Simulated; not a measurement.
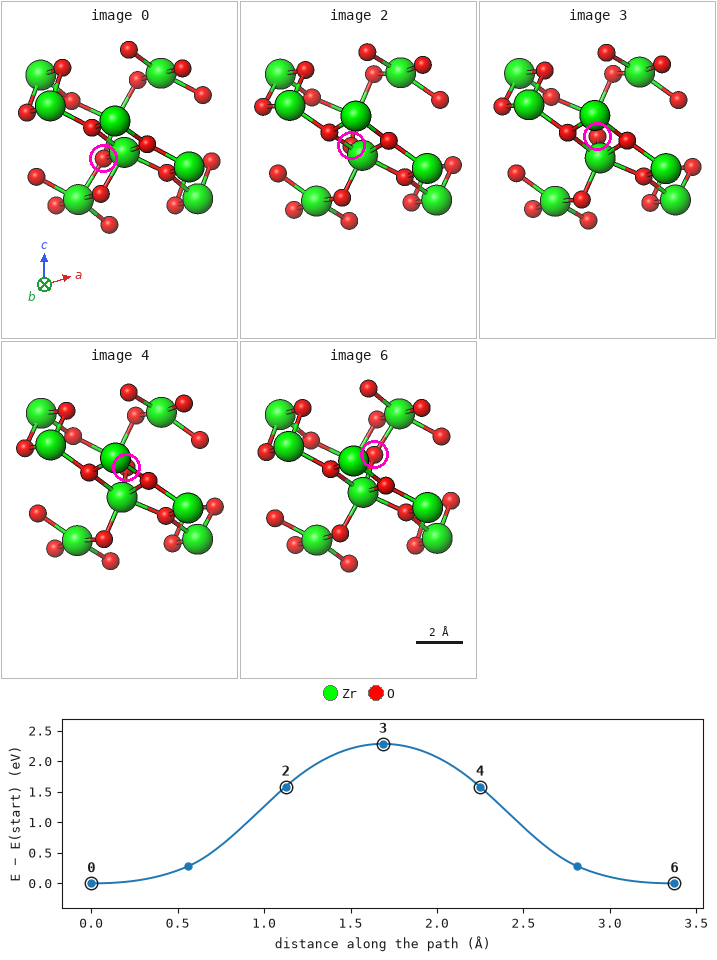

A search for the minimum-energy path of a defect cell of composition Zr6O11 with an O vacancy (17 atoms in the cell) by the nudged elastic band. Images are numbered from 0 (start) to 6 (end). A ball-and-stick model of the atoms within 4.8 Å of the middle of the path, seen along the b axis. The moving atom is ringed, with any periodic copies. Bonds to atoms that aren't drawn are left out.

Level of theory: DFT PBE, scalar-relativistic, plane waves, PAW.

Input
```yaml
crystal:
  lattice:
    - [4.0311985916, 4.0311985916, 0.0]
    - [2.0155992958, 2.0155992958, 5.3802048296]
    - [8.0623971832, -4.0311985916, 0.0]
  atoms:
    - { symbol: Zr, position: [0.0002357766, -0.0004715532, 0.0] }
    - { symbol: Zr, position: [0.3310580259, -0.0020145557, 0.3317311907] }
    - { symbol: Zr, position: [0.6709565298, -0.0020145557, 0.6682688093] }
    - { symbol: Zr, position: [0.0856419846, 0.4972032288, 0.8328123638] }
    - { symbol: Zr, position: [0.4171547866, 0.4972032288, 0.1671876362] }
    - { symbol: Zr, position: [0.7480675179, 0.5038649641, 0.5] }
    - { symbol: O, position: [0.5265899542, 0.6002053513, 0.3364102608] }
    - { symbol: O, position: [0.8732046945, 0.6002053513, 0.6635897392] }
    - { symbol: O, position: [0.794395283, 0.4112094339, 0.0] }
    - { symbol: O, position: [0.1264522045, 0.4029132413, 0.3285955858] }
    - { symbol: O, position: [0.4706345542, 0.4029132413, 0.6714044142] }
    - { symbol: O, position: [0.8990055167, 0.8947369033, 0.8321939354] }
    - { symbol: O, position: [0.20625758, 0.8947369033, 0.1678060646] }
    - { symbol: O, position: [0.5460277986, 0.9079444028, 0.5] }
    - { symbol: O, position: [0.292244865, 0.0972907337, 0.839859905] }
    - { symbol: O, position: [0.6104644013, 0.0972907337, 0.160140095] }
    - { symbol: O, position: [0.9504272302, 0.0991455397, 0.5] }
basis:
  ecutwfc: 420
kpoints:
  mp_grid: { grid: [4, 4, 4] }
hamiltonian:
  xc: pbe
scf:
  occupations: { method: gaussian, width: 0.05 }
output:
  forces: true
neb:
  images: 5
  f_tol: 0.05
  max_iterations: 60
  order_check: false
  final_atoms:
    - { symbol: Zr, position: [-0.0023088909, 0.0027966269, 0.0005209737] }
    - { symbol: Zr, position: [0.3352657279, -0.0038647892, 0.3333333333] }
    - { symbol: Zr, position: [0.6661789307, 0.0027966269, 0.6661456929] }
    - { symbol: Zr, position: [0.0830976347, 0.5004713973, 0.8333333333] }
    - { symbol: Zr, position: [0.4123768625, 0.5020146115, 0.1650645301] }
    - { symbol: Zr, position: [0.7522751927, 0.5020146115, 0.5016021366] }
    - { symbol: O, position: [0.537305418, 0.5920558307, 0.3333333333] }
    - { symbol: O, position: [0.8770757738, 0.6052629842, 0.6655273001] }
    - { symbol: O, position: [0.7910884789, 0.4027091862, -0.0065266125] }
    - { symbol: O, position: [0.1329059928, 0.4008546811, 0.3333333333] }
    - { symbol: O, position: [0.4728690016, 0.4027091862, 0.6731932791] }
    - { symbol: O, position: [1.1843279086, 0.6052629842, 1.0011393666] }
    - { symbol: O, position: [0.2101284667, 0.8997948198, 0.1697436033] }
    - { symbol: O, position: [0.5567433802, 0.8997948198, 0.4969230634] }
    - { symbol: O, position: [0.2889383349, 0.0887899969, 0.8333333333] }
    - { symbol: O, position: [0.6126985596, 0.0970869165, 0.1619289214] }
    - { symbol: O, position: [0.9568811906, 0.0970869165, 0.5047377453] }
  climbing: immediate
```

Launched with:
```bash
dft run input.yaml --threads 4 --pin off --max-ram 9216MiB --backend cpu --events-out ev --progress --plain --runs-dir out
```

Describe the mechanism and the energy profile.

Answer. It is a vacancy jump: a nearby atom moves into the empty site and leaves its own site empty. An O atom travels furthest, 2.48 Å from end to end, along [2 −2 1], on a straight line. At the highest image its nearest neighbour (Zr) is 1.92 Å away, against 2.05 Å at the start, and the surrounding atoms stand up to 0.30 Å off the mean of their end positions. The barrier is about 2.29 eV in both directions, with image 3 at the top; the ends have the same energy. The band converged in 12 iterations. The largest component of the band force went from 8 to 0.04 eV/Å. The climbing image converged on the top of the path. Its curvatures weren't checked.

Limits of the set-up: the periodic images lie only 5.7 Å apart, so the values are limited by the cell's size.

Cost: 26 min on 4 threads of Arm Neoverse V2, with other jobs on the host, peak memory 3.7 GiB.
